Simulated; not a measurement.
Ta₄C₃ (slab)

Input

```
crystal:
  lattice:
    - [3.1222583849, 0.0, 0.0]
    - [-1.5611291925, 2.7039550785, 0.0]
    - [0.0, 0.0, 24.9220549831]
  atoms:
    - { symbol: C, position: [0.0, 0.0, 0.3009382655] }
    - { symbol: Ta, position: [0.3333333333, 0.6666666667, 0.3512414777] }
    - { symbol: Ta, position: [0.6666666667, 0.3333333333, 0.4496967879] }
    - { symbol: C, position: [0.0, 0.0, 0.5] }
    - { symbol: Ta, position: [0.3333333333, 0.6666666667, 0.5503032121] }
    - { symbol: Ta, position: [0.6666666667, 0.3333333333, 0.6487585223] }
    - { symbol: C, position: [0.0, 0.0, 0.6990617345] }
basis:
  ecutwfc: 420
kpoints:
  mp_grid: { grid: [12, 12, 1] }
hamiltonian:
  xc: pbe
scf:
  occupations: { method: gaussian, width: 0.1 }
output:
  forces: true
  eigenvalues: true
  write_density: true
  write_potential: true
  elf: true
  volumetric_format: npy
relax:
  adjacent_minimum: "off"
  f_tol: 0.02
  max_steps: 60
efield:
  axis: 3
  dipole_correction: true
  ramp_width: 0.04
```

Run with:

```sh
dft run input.yaml --threads 1 --pin off --max-ram 2560MiB --backend cpu --events-out ev --progress --plain --runs-dir out
```

The fields are those of the run's last geometry, not of the input's.

Level of theory: DFT PBE, scalar-relativistic, plane waves, PAW.

Predict the valence pseudo-density and electron localisation function between the atoms.

Answer. Ta–C (2.01 Å): ρ at the midpoint is about 0.99 e/Å³; the ELF peaks at about 0.80 in the valence shell of C, 0.6 Å from its nucleus, and is about 0.35 at the midpoint.
Ta–Ta (3.04 Å): ρ at the midpoint is about 0.27 e/Å³; the ELF is about 0.25 at the midpoint: no localised pair shows between them.
Ta–C (2.18 Å): the density is about 0.63 e/Å³ at the midpoint; the ELF peaks at about 0.75 in the valence shell of C, 0.7 Å from its nucleus, and is about 0.25 at the midpoint.
Ta–Ta (3.18 Å): ρ at the midpoint is about 0.21 e/Å³; the ELF is about 0.40 at the midpoint.

Metal or insulator at this level of theory?

Answer. It has no gap at the Fermi level in this calculation.

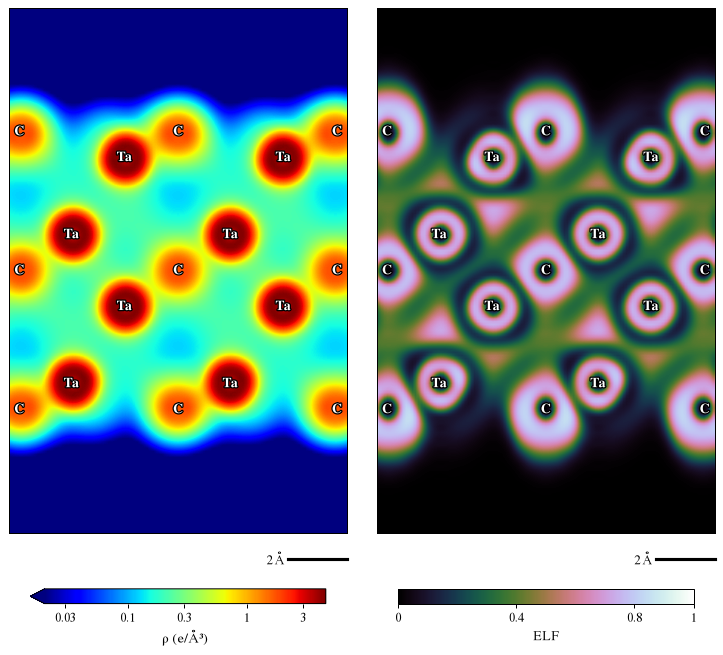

Computed valence pseudo-density and electron localisation function on the (110) plane of the calculation cell, a cut from vacuum to vacuum, in this order. 

The density is the valence pseudo-density of a PAW calculation; it isn't the true density close to the nuclei.

Cost: the PBE relaxation behind this (7 atoms in its input) needed 3.7 min on one thread of Intel Xeon at 2.5 GHz (Skylake/Cascade Lake), with a peak memory of 0.49 GiB. The host was shared, and the program was a development build.
